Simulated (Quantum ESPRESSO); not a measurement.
NiSi$_{2}$: relaxation of cell and atoms (part 2 of 2)

NiSi$_{2}$ (Fm-3m, 3 atoms in the cell); Kohn-Sham DFT of a periodic cell, PBEsol, GBRV 1.5 PBEsol, spin-polarised (Quantum ESPRESSO 7.5); cutoff 612.26 eV, 9×9×9 k-mesh, fermi-dirac of 0.05 eV, collinear spins. The structure derives from an entry of the Crystallography Open Database.

Geometry of the input (Å; fractional positions):
```
0.0000  2.7030  2.7030
2.7030  0.0000  2.7030
2.7030  2.7030  0.0000
Ni 0.0000  0.0000  0.0000
Si 0.7500  0.7500  0.7500
Si 0.2500  0.2500  0.2500
```

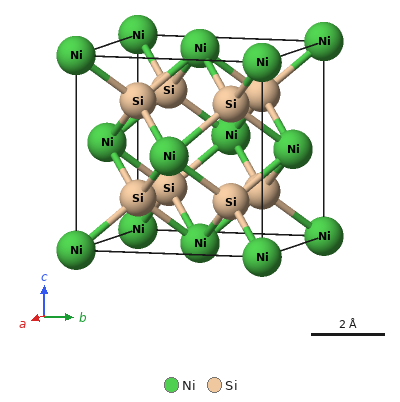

Fig. 1: The structure as given in the input (ball-and-stick view of the cell 4 times as large as that of the calculation, set on its symmetry axes, seen at an oblique angle). An atom can appear more than once, as a periodic image.

## Output, continued
```
   -91.2216 -51.7736 -51.7728 -51.7728   1.7646   4.2083   8.1786   8.2812
     9.1965   9.6066   9.8172  11.3694  11.5018  13.9706  15.7699  16.5352
    16.6711  19.1992  22.3670  22.8545  24.5571  24.6515  26.7674

          k =-0.2361-0.3935 0.3935 (  1352 PWs)   bands (ev):

   -91.2216 -51.7737 -51.7729 -51.7728   2.5566   3.2966   8.0537   8.3956
     9.1636   9.6770   9.7871  11.0232  11.5219  14.1269  15.3947  16.1723
    17.0023  21.2571  21.6035  22.1018  25.3515  25.3694  25.6198

          k =-0.1574-0.3148 0.3148 (  1365 PWs)   bands (ev):

   -91.2216 -51.7735 -51.7729 -51.7727   1.3724   4.7006   7.9332   8.4473
     9.3884   9.5488   9.7964  11.1049  12.2644  14.4835  15.2410  15.7199
    17.5207  19.6122  20.0088  22.8754  23.9985  25.7303  27.6015

          k =-0.0787-0.2361 0.2361 (  1356 PWs)   bands (ev):

   -91.2216 -51.7732 -51.7728 -51.7727   0.3820   6.0971   7.8788   8.3279
     9.3093   9.6786  10.4739  11.5413  13.3544  14.9062  15.2206  15.3611
    17.9222  18.0620  18.5257  21.0674  22.6132  25.5586  26.2790

          k =-0.0000-0.1574 0.1574 (  1361 PWs)   bands (ev):

   -91.2216 -51.7729 -51.7727 -51.7726  -0.2794   7.0836   7.8954   8.1117
     9.4333   9.6255  12.0082  12.0635  14.3614  14.6020  15.0578  16.1464
    17.0074  17.4908  18.1639  19.0445  21.1750  23.2194  24.1981

          k = 0.3148 0.0000-0.0000 (  1351 PWs)   bands (ev):

   -91.2216 -51.7730 -51.7728 -51.7728   0.2051   6.8484   8.0173   8.0173
     8.8784   9.7773  11.6783  11.6783  11.9735  12.7836  15.1994  17.6073
    18.7274  18.7274  20.2472  20.2472  20.3653  23.7791  25.6589

          k = 0.3935 0.0787-0.0787 (  1349 PWs)   bands (ev):

   -91.2216 -51.7733 -51.7728 -51.7728   0.8584   6.1732   8.0472   8.1307
     8.4903   9.8419  10.2785  11.0722  11.4230  13.1409  15.3987  18.1324
    18.3799  18.7860  21.7513  21.9287  21.9307  25.0863  27.0265

          k = 0.4722 0.1574-0.1574 (  1347 PWs)   bands (ev):

   -91.2216 -51.7735 -51.7730 -51.7729   1.8316   4.9885   7.6531   8.3027
     8.4233   9.6033   9.8518  10.7240  10.9397  13.4397  16.6150  17.2275
    18.3344  18.8712  23.1541  23.8193  24.1462  24.5340  25.5291

          k =-0.1574-0.4722 0.4722 (  1352 PWs)   bands (ev):

   -91.2216 -51.7736 -51.7731 -51.7729   3.0037   3.6463   7.2058   8.4997
     8.5010   9.5810   9.6999  10.5373  10.9217  13.6421  16.5586  17.6865
    18.5161  19.4581  21.8366  22.1304  25.9038  26.1877  27.2785

          k =-0.0787-0.3935 0.3935 (  1349 PWs)   bands (ev):

   -91.2216 -51.7735 -51.7731 -51.7728   2.2182   4.4441   7.0469   8.6964
     8.8615   9.1797   9.9422  10.3057  11.5637  13.9457  16.0927  17.0986
    19.6648  19.9145  20.1239  20.9956  24.8164  26.1998  28.0483

          k = 0.0000-0.3148 0.3148 (  1344 PWs)   bands (ev):

   -91.2216 -51.7733 -51.7730 -51.7727   1.1470   5.4960   7.3595   8.6313
     9.0836   9.5837   9.8429  10.6105  12.4615  14.4620  15.6746  16.1766
    18.4826  18.9003  19.6643  22.1115  23.7013  24.5279  29.3631

          k = 0.4722 0.0000-0.0000 (  1347 PWs)   bands (ev):

   -91.2216 -51.7734 -51.7729 -51.7729   1.3825   6.2136   7.4585   8.2192
     8.2192   9.9168  10.3057  10.4715  10.4715  12.7703  14.7032  19.9099
    19.9099  20.0739  20.6361  23.2679  23.2679  25.2202  26.7839

          k = 0.5509 0.0787-0.0787 (  1345 PWs)   bands (ev):

   -91.2216 -51.7736 -51.7730 -51.7730   2.2164   5.6648   6.5622   8.2391
     8.3866   9.6219   9.8522  10.1790  10.3942  13.0095  15.0211  19.0355
    20.0446  21.0562  22.4615  24.4833  24.5543  25.2516  25.6823

          k =-0.0787-0.5509 0.5509 (  1349 PWs)   bands (ev):

   -91.2216 -51.7735 -51.7732 -51.7729   3.2520   4.5945   5.9638   8.1283
     8.5968   9.4908   9.6270  10.3009  10.4100  13.3104  16.3233  18.0117
    19.5461  21.6089  22.5079  22.5563  25.1990  26.4207  27.2835

          k =-0.0000-0.4722 0.4722 (  1360 PWs)   bands (ev):

   -91.2216 -51.7734 -51.7734 -51.7729   3.3320   4.1233   6.0693   8.3303
     8.7866   9.1740   9.8607  10.1757  10.8885  13.5740  17.0692  18.3564
    18.5884  20.8134  20.9220  21.5526  24.9010  27.5768  27.9769

          k = 0.6296 0.0000-0.0000 (  1338 PWs)   bands (ev):

   -91.2216 -51.7737 -51.7730 -51.7730   2.8491   5.5259   5.8600   8.5161
     8.5161   9.6606   9.6606   9.7275  10.0098  12.7702  14.5111  20.8554
    21.1975  21.1975  22.4656  24.5222  24.5222  26.7971  26.8954

          k = 0.0000-0.6296 0.6296 (  1346 PWs)   bands (ev):

   -91.2216 -51.7737 -51.7731 -51.7730   3.3731   5.1307   5.4945   8.2496
     8.6166   9.4805   9.5538   9.9857  10.1164  12.9809  14.9113  19.5173
    20.9808  22.8434  23.1238  23.4002  23.5700  27.2705  27.7352

          k = 0.3148 0.1574-0.0000 (  1353 PWs)   bands (ev):

   -91.2216 -51.7732 -51.7728 -51.7727   0.4430   6.3310   7.8173   8.2960
     9.0149   9.7576  10.6362  11.1758  12.6105  13.8580  15.8789  16.8148
    16.8754  18.9774  19.6865  21.4178  21.6592  25.1419  26.3407

          k = 0.3935 0.2361-0.0787 (  1349 PWs)   bands (ev):

   -91.2216 -51.7734 -51.7729 -51.7728   1.3203   5.3023   7.6382   8.4693
     8.8156   9.6249   9.8675  10.6853  11.8166  14.2439  15.5692  17.3394
    17.4667  18.9793  20.9416  22.8220  23.6995  24.8162  27.1932

          k =-0.2361-0.3935 0.5509 (  1354 PWs)   bands (ev):

   -91.2216 -51.7736 -51.7730 -51.7728   2.4755   3.9427   7.6381   8.1892
     8.8337   9.5197   9.8132  10.5389  11.2244  14.2980  15.2922  17.8924
    18.4468  19.0917  21.2432  22.7541  25.2667  26.0563  26.2878

          k = 0.4722 0.1574 0.0000 (  1354 PWs)   bands (ev):

   -91.2216 -51.7734 -51.7730 -51.7729   1.6093   5.6937   7.5129   7.9027
     8.5260   9.6589   9.9480  10.3459  11.0715  13.4588  15.5036  17.4865
    19.4641  20.1269  22.0287  22.7531  24.2831  24.6926  26.7026

          k =-0.1574-0.4722 0.6296 (  1347 PWs)   bands (ev):

   -91.2216 -51.7735 -51.7731 -51.7729   2.6453   4.7601   6.9115   7.4658
     8.8265   9.4777   9.8069  10.1783  10.8151  13.9109  16.3190  16.9642
    19.9702  20.3361  21.5056  24.1569  24.5041  25.3445  26.6407

          k =-0.0787-0.3935 0.5509 (  1353 PWs)   bands (ev):

   -91.2216 -51.7735 -51.7732 -51.7729   3.4398   3.8986   6.5624   7.5667
     8.9841   9.3842   9.7481  10.1954  10.8521  14.2635  15.9292  18.5583
    19.2032  19.6590  20.8835  23.2031  25.6238  26.1354  26.8838

          k = 0.0000-0.3148 0.4722 (  1350 PWs)   bands (ev):

   -91.2216 -51.7734 -51.7732 -51.7729   2.2770   4.8219   6.8457   8.0491
     8.9127   9.2662  10.0218  10.1097  11.2678  14.7537  15.2047  17.9265
    18.6152  20.7052  20.7518  21.8051  24.0074  26.3763  27.5096

          k =-0.0787-0.5509 0.7083 (  1343 PWs)   bands (ev):

   -91.2216 -51.7736 -51.7731 -51.7730   3.0538   5.3428   5.7380   7.6741
     8.8471   9.4962   9.6638   9.9625  10.4218  13.3124  15.2849  18.3564
    21.2617  22.0399  22.1727  23.3202  24.8464  26.1828  28.0378

          k =-0.0000-0.4722 0.6296 (  1352 PWs)   bands (ev):

   -91.2216 -51.7735 -51.7732 -51.7730   3.7504   4.5484   5.6164   7.3215
     9.0871   9.3903   9.6189  10.0301  10.5866  13.8161  16.5020  17.2270
    20.3894  20.8432  22.4051  24.0062  24.8249  25.9112  26.8520

          k =-0.0787-0.3935 0.7083 (  1349 PWs)   bands (ev):

   -91.2216 -51.7734 -51.7733 -51.7730   3.6484   4.4591   6.3132   6.5473
     9.2199   9.3934   9.6581   9.9920  10.7356  14.9043  15.7145  17.4320
    19.1309  21.1723  22.0093  24.4322  25.1230  25.5747  26.2510

 ------ SPIN DOWN ----------

          k = 0.0000 0.0000 0.0000 (  1363 PWs)   bands (ev):

   -91.2216 -51.7726 -51.7726 -51.7726  -0.7685   7.9020   7.9020   7.9020
     9.6109   9.6109  12.8989  14.8940  14.8940  14.8940  15.3874  15.3874
    15.3874  17.8555  17.8555  17.8555  20.1049  20.1049  22.1125

          k = 0.0787 0.0787-0.0787 (  1363 PWs)   bands (ev):

   -91.2216 -51.7727 -51.7726 -51.7726  -0.5844   7.5366   7.9599   7.9599
     9.5774   9.5774  12.4716  13.7690  14.1319  14.1319  16.1044  16.1044
    17.0661  17.3568  17.3568  17.5755  21.2385  21.2385  22.9548

          k = 0.1574 0.1574-0.1574 (  1357 PWs)   bands (ev):

   -91.2216 -51.7730 -51.7727 -51.7727  -0.0378   6.5425   8.1050   8.1050
     9.5292   9.5292  10.9850  13.2367  13.2367  14.1224  15.7910  15.7910
    16.7594  18.1919  18.1919  18.8854  23.3406  23.3406  25.2181

          k = 0.2361 0.2361-0.2361 (  1356 PWs)   bands (ev):

   -91.2216 -51.7734 -51.7727 -51.7727   0.8514   5.1250   8.2501   8.2501
     9.5867   9.5867   9.9334  12.3908  12.3908  14.6083  15.2598  15.2598
    16.1491  19.8964  19.8964  20.5630  25.6776  25.6776  26.9773

          k = 0.3148 0.3148-0.3148 (  1362 PWs)   bands (ev):

   -91.2216 -51.7737 -51.7728 -51.7728   2.0221   3.5991   8.3166   8.3166
     9.4525   9.7588   9.7588  11.7829  11.7829  14.8610  15.0108  15.0108
    15.8223  21.7909  21.7909  22.4489  24.8483  24.8483  24.9743

          k = 0.1574 0.0000-0.0000 (  1355 PWs)   bands (ev):

   -91.2216 -51.7727 -51.7726 -51.7726  -0.5231   7.5567   7.9257   7.9257
     9.4543   9.6575  12.8368  13.2244  13.2244  14.3491  15.6930  16.2557
    17.3503  17.3503  18.1992  18.1992  20.1723  21.9844  23.1756

          k = 0.2361 0.0787-0.0787 (  1350 PWs)   bands (ev):

   -91.2216 -51.7730 -51.7727 -51.7727  -0.0973   6.8885   8.0014   8.0525
     9.2797   9.6858  11.4538  12.4374  13.0347  13.8494  15.9605  16.2200
    17.3077  17.8431  19.0134  19.2194  21.4567  23.5294  24.8439

          k = 0.3148 0.1574-0.1574 (  1348 PWs)   bands (ev):

   -91.2216 -51.7733 -51.7728 -51.7727   0.6782   5.6861   8.1404   8.1892
     9.1953   9.7384  10.1294  11.7865  12.2776  13.9063  16.2327  16.4197
    16.9420  17.6665  20.6501  21.0074  23.6585  25.5903  27.0015

          k = 0.3935 0.2361-0.2361 (  1356 PWs)   bands (ev):

   -91.2216 -51.7736 -51.7728 -51.7728   1.7646   4.2083   8.1786   8.2812
     9.1965   9.6066   9.8172  11.3694  11.5018  13.9706  15.7699  16.5352
    16.6711  19.1992  22.3670  22.8545  24.5571  24.6515  26.7674

          k =-0.2361-0.3935 0.3935 (  1352 PWs)   bands (ev):

   -91.2216 -51.7737 -51.7729 -51.7728   2.5566   3.2966   8.0537   8.3956
     9.1636   9.6770   9.7871  11.0232  11.5219  14.1269  15.3947  16.1723
    17.0023  21.2571  21.6035  22.1018  25.3515  25.3694  25.6198

          k =-0.1574-0.3148 0.3148 (  1365 PWs)   bands (ev):

   -91.2216 -51.7735 -51.7729 -51.7727   1.3724   4.7006   7.9332   8.4473
     9.3884   9.5488   9.7964  11.1049  12.2644  14.4835  15.2410  15.7199
    17.5207  19.6122  20.0088  22.8754  23.9985  25.7303  27.6015

          k =-0.0787-0.2361 0.2361 (  1356 PWs)   bands (ev):

   -91.2216 -51.7732 -51.7728 -51.7727   0.3820   6.0971   7.8788   8.3279
     9.3093   9.6786  10.4739  11.5413  13.3544  14.9062  15.2206  15.3611
    17.9222  18.0620  18.5257  21.0674  22.6132  25.5586  26.2790

          k =-0.0000-0.1574 0.1574 (  1361 PWs)   bands (ev):

   -91.2216 -51.7729 -51.7727 -51.7726  -0.2794   7.0836   7.8954   8.1117
     9.4333   9.6255  12.0082  12.0635  14.3614  14.6020  15.0578  16.1464
    17.0074  17.4908  18.1639  19.0445  21.1750  23.2194  24.1981

          k = 0.3148 0.0000-0.0000 (  1351 PWs)   bands (ev):

   -91.2216 -51.7730 -51.7728 -51.7728   0.2051   6.8484   8.0173   8.0173
     8.8784   9.7773  11.6783  11.6783  11.9735  12.7836  15.1994  17.6073
    18.7274  18.7274  20.2472  20.2472  20.3653  23.7791  25.6589

          k = 0.3935 0.0787-0.0787 (  1349 PWs)   bands (ev):

   -91.2216 -51.7733 -51.7728 -51.7728   0.8584   6.1732   8.0472   8.1307
     8.4903   9.8419  10.2785  11.0722  11.4230  13.1409  15.3987  18.1324
    18.3799  18.7860  21.7513  21.9287  21.9307  25.0863  27.0265

          k = 0.4722 0.1574-0.1574 (  1347 PWs)   bands (ev):

   -91.2216 -51.7735 -51.7730 -51.7729   1.8316   4.9885   7.6531   8.3027
     8.4233   9.6033   9.8518  10.7240  10.9397  13.4397  16.6150  17.2275
    18.3344  18.8712  23.1541  23.8193  24.1462  24.5340  25.5291

          k =-0.1574-0.4722 0.4722 (  1352 PWs)   bands (ev):

   -91.2216 -51.7736 -51.7731 -51.7729   3.0037   3.6463   7.2058   8.4997
     8.5010   9.5810   9.6999  10.5373  10.9217  13.6421  16.5586  17.6865
    18.5161  19.4581  21.8366  22.1304  25.9038  26.1877  27.2785

          k =-0.0787-0.3935 0.3935 (  1349 PWs)   bands (ev):

   -91.2216 -51.7735 -51.7731 -51.7728   2.2182   4.4441   7.0469   8.6964
     8.8615   9.1797   9.9422  10.3057  11.5637  13.9457  16.0927  17.0986
    19.6648  19.9145  20.1239  20.9956  24.8164  26.1998  28.0483

          k = 0.0000-0.3148 0.3148 (  1344 PWs)   bands (ev):

   -91.2216 -51.7733 -51.7730 -51.7727   1.1470   5.4960   7.3595   8.6313
     9.0836   9.5837   9.8429  10.6105  12.4615  14.4620  15.6746  16.1766
    18.4826  18.9003  19.6643  22.1115  23.7013  24.5279  29.3631

          k = 0.4722 0.0000-0.0000 (  1347 PWs)   bands (ev):

   -91.2216 -51.7734 -51.7729 -51.7729   1.3825   6.2136   7.4585   8.2192
     8.2192   9.9168  10.3057  10.4715  10.4715  12.7703  14.7032  19.9099
    19.9099  20.0739  20.6361  23.2679  23.2679  25.2202  26.7839

          k = 0.5509 0.0787-0.0787 (  1345 PWs)   bands (ev):

   -91.2216 -51.7736 -51.7730 -51.7730   2.2164   5.6648   6.5622   8.2391
     8.3866   9.6219   9.8522  10.1790  10.3942  13.0095  15.0211  19.0355
    20.0446  21.0562  22.4615  24.4833  24.5543  25.2516  25.6823

          k =-0.0787-0.5509 0.5509 (  1349 PWs)   bands (ev):

   -91.2216 -51.7735 -51.7732 -51.7729   3.2520   4.5945   5.9638   8.1283
     8.5968   9.4908   9.6270  10.3009  10.4100  13.3104  16.3233  18.0117
    19.5461  21.6089  22.5079  22.5563  25.1990  26.4207  27.2835

          k =-0.0000-0.4722 0.4722 (  1360 PWs)   bands (ev):

   -91.2216 -51.7734 -51.7734 -51.7729   3.3320   4.1233   6.0693   8.3303
     8.7866   9.1740   9.8607  10.1757  10.8885  13.5740  17.0692  18.3564
    18.5884  20.8134  20.9220  21.5526  24.9010  27.5768  27.9769

          k = 0.6296 0.0000-0.0000 (  1338 PWs)   bands (ev):

   -91.2216 -51.7737 -51.7730 -51.7730   2.8491   5.5259   5.8600   8.5161
     8.5161   9.6606   9.6606   9.7275  10.0098  12.7702  14.5111  20.8554
    21.1975  21.1975  22.4656  24.5222  24.5222  26.7971  26.8954

          k = 0.0000-0.6296 0.6296 (  1346 PWs)   bands (ev):

   -91.2216 -51.7737 -51.7731 -51.7730   3.3731   5.1307   5.4945   8.2496
     8.6166   9.4805   9.5538   9.9857  10.1164  12.9809  14.9113  19.5173
    20.9808  22.8434  23.1238  23.4002  23.5700  27.2705  27.7352

          k = 0.3148 0.1574-0.0000 (  1353 PWs)   bands (ev):

   -91.2216 -51.7732 -51.7728 -51.7727   0.4430   6.3310   7.8173   8.2960
     9.0149   9.7576  10.6362  11.1758  12.6105  13.8580  15.8789  16.8148
    16.8754  18.9774  19.6865  21.4178  21.6592  25.1419  26.3407

          k = 0.3935 0.2361-0.0787 (  1349 PWs)   bands (ev):

   -91.2216 -51.7734 -51.7729 -51.7728   1.3203   5.3023   7.6382   8.4693
     8.8156   9.6249   9.8675  10.6853  11.8166  14.2439  15.5692  17.3394
    17.4667  18.9793  20.9416  22.8220  23.6995  24.8162  27.1932

          k =-0.2361-0.3935 0.5509 (  1354 PWs)   bands (ev):

   -91.2216 -51.7736 -51.7730 -51.7728   2.4755   3.9427   7.6381   8.1892
     8.8337   9.5197   9.8132  10.5389  11.2244  14.2980  15.2922  17.8924
    18.4468  19.0917  21.2432  22.7541  25.2667  26.0563  26.2878

          k = 0.4722 0.1574 0.0000 (  1354 PWs)   bands (ev):

   -91.2216 -51.7734 -51.7730 -51.7729   1.6093   5.6937   7.5129   7.9027
     8.5260   9.6589   9.9480  10.3459  11.0715  13.4588  15.5036  17.4865
    19.4641  20.1269  22.0287  22.7531  24.2831  24.6926  26.7026

          k =-0.1574-0.4722 0.6296 (  1347 PWs)   bands (ev):

   -91.2216 -51.7735 -51.7731 -51.7729   2.6453   4.7601   6.9115   7.4658
     8.8265   9.4777   9.8069  10.1783  10.8151  13.9109  16.3190  16.9642
    19.9702  20.3361  21.5056  24.1569  24.5041  25.3445  26.6407

          k =-0.0787-0.3935 0.5509 (  1353 PWs)   bands (ev):

   -91.2216 -51.7735 -51.7732 -51.7729   3.4398   3.8986   6.5624   7.5667
     8.9841   9.3842   9.7481  10.1954  10.8521  14.2635  15.9292  18.5583
    19.2032  19.6590  20.8835  23.2031  25.6238  26.1354  26.8838

          k = 0.0000-0.3148 0.4722 (  1350 PWs)   bands (ev):

   -91.2216 -51.7734 -51.7732 -51.7729   2.2770   4.8219   6.8457   8.0491
     8.9127   9.2662  10.0218  10.1097  11.2678  14.7537  15.2047  17.9265
    18.6152  20.7052  20.7518  21.8051  24.0074  26.3763  27.5096

          k =-0.0787-0.5509 0.7083 (  1343 PWs)   bands (ev):

   -91.2216 -51.7736 -51.7731 -51.7730   3.0538   5.3428   5.7380   7.6741
     8.8471   9.4962   9.6638   9.9625  10.4218  13.3124  15.2849  18.3564
    21.2617  22.0399  22.1727  23.3202  24.8464  26.1828  28.0378

          k =-0.0000-0.4722 0.6296 (  1352 PWs)   bands (ev):

   -91.2216 -51.7735 -51.7732 -51.7730   3.7504   4.5484   5.6164   7.3215
     9.0871   9.3903   9.6189  10.0301  10.5866  13.8161  16.5020  17.2270
    20.3894  20.8432  22.4051  24.0062  24.8249  25.9112  26.8520

          k =-0.0787-0.3935 0.7083 (  1349 PWs)   bands (ev):

   -91.2216 -51.7734 -51.7733 -51.7730   3.6484   4.4591   6.3132   6.5473
     9.2199   9.3934   9.6581   9.9920  10.7356  14.9043  15.7145  17.4320
    19.1309  21.1723  22.0093  24.4322  25.1230  25.5747  26.2510

     the Fermi energy is    13.1866 ev

!    total energy              =    -362.30435372 Ry
     estimated scf accuracy    <          5.3E-12 Ry
     smearing contrib. (-TS)   =      -0.00058429 Ry
     internal energy E=F+TS    =    -362.30376944 Ry

     The total energy is F=E-TS. E is the sum of the following terms:
     one-electron contribution =    -290.27440921 Ry
     hartree contribution      =     158.04730621 Ry
     xc contribution           =     -43.97379032 Ry
     ewald contribution        =    -186.10287612 Ry

     total magnetization       =     0.00 Bohr mag/cell
     absolute magnetization    =     0.00 Bohr mag/cell

     convergence has been achieved in  21 iterations

     Forces acting on atoms (cartesian axes, Ry/au):

     atom    1 type  1   force =     0.00000000    0.00000000    0.00000000
     atom    2 type  2   force =    -0.00000000   -0.00000000   -0.00000000
     atom    3 type  2   force =    -0.00000000    0.00000000    0.00000000

     Total force =     0.000000     Total SCF correction =     0.000000

     Computing stress (Cartesian axis) and pressure

          total   stress  (Ry/bohr**3)                   (kbar)     P=       -0.30
  -0.00000206   0.00000000   0.00000000           -0.30        0.00        0.00
   0.00000000  -0.00000206  -0.00000000            0.00       -0.30       -0.00
   0.00000000  -0.00000000  -0.00000206            0.00       -0.00       -0.30

=------------------------------------------------------------------------------=
   JOB DONE.
=------------------------------------------------------------------------------=
```

## Summary

```tsv
quantity	value
outcome	converged
space group (tolerance 0.01 Å)	Fm-3m (225)
electrons treated	26
free energy	−4929.4019 eV
Fermi energy	13.187 eV
gap on the k-point mesh	none (metallic)
net moment of the cell	0.00 μB
integrated absolute moment	0.00 μB
pressure	−0.03 GPa
final volume	39.30 Å³
largest force (length of the vector) at the end	under 0.001 eV/Å
final cell	a = 3.816 Å, b = 3.816 Å, c = 3.816 Å, α = 60.00°, β = 60.00°, γ = 60.00°
hardware	2 threads of Intel Xeon @ 2.50GHz (Skylake/Cascade Lake), 128 GiB of memory available, shared host
wall time	2.6 min (CPU time 5.2 min)
peak memory	0.28 GiB
```
